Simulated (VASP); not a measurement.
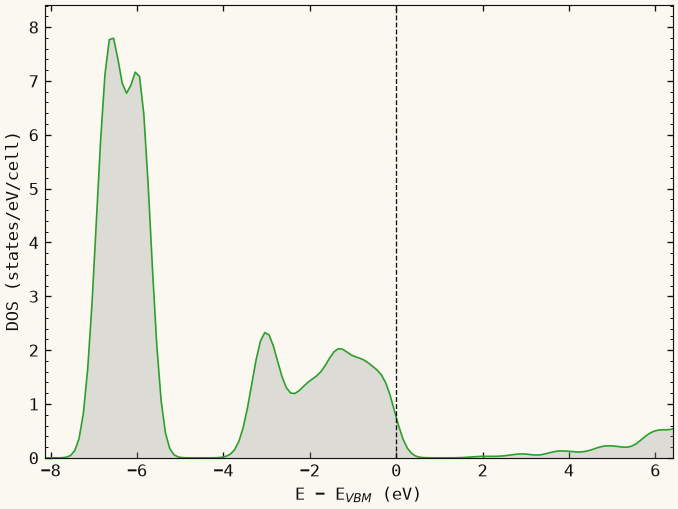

Density of states. Energies are counted from the top of the valence band. The DOS curve is built from the levels of the k mesh with Gaussians 0.55 eV wide, which also blur the band edges; ripples of that width can come from the mesh.

System: rocksalt CdO, space group Fm-3m (No. 225), 2 atoms in the primitive cell; cubic a = 4.705 Å.

Computed with VASP: TB-mBJ, VASP PAW PBE potentials, release 64 (Cd, O), no spin polarisation, no spin-orbit coupling, 12×12×12 k mesh, 520 eV cutoff, Gaussian smearing of 0.03 eV.

Metal or insulator, going by the density of states?

There is a gap; over the k points computed it is 1.42 eV (indirect; the smallest direct gap on the k mesh is 2.67 eV).

Where is the tallest peak of the filled states in the window?

Within the window shown, the tallest peak of the filled states lies 6.5 eV under the valence-band top, at about 7.8 states per eV and cell.

The PAW data sets were made with another functional. This is a model potential built to give gaps, with no total energy. The cell was relaxed beforehand with PBEsol.

Cost: the TB-mBJ band structure behind this (2 atoms in its input) took 2.2 min (wall time) on one MPI rank of Intel Xeon Platinum 8488C (Sapphire Rapids). Launch command: `mpirun -np 1 vasp_std > vasp.out`. The host was shared with other jobs, which can slow a run.
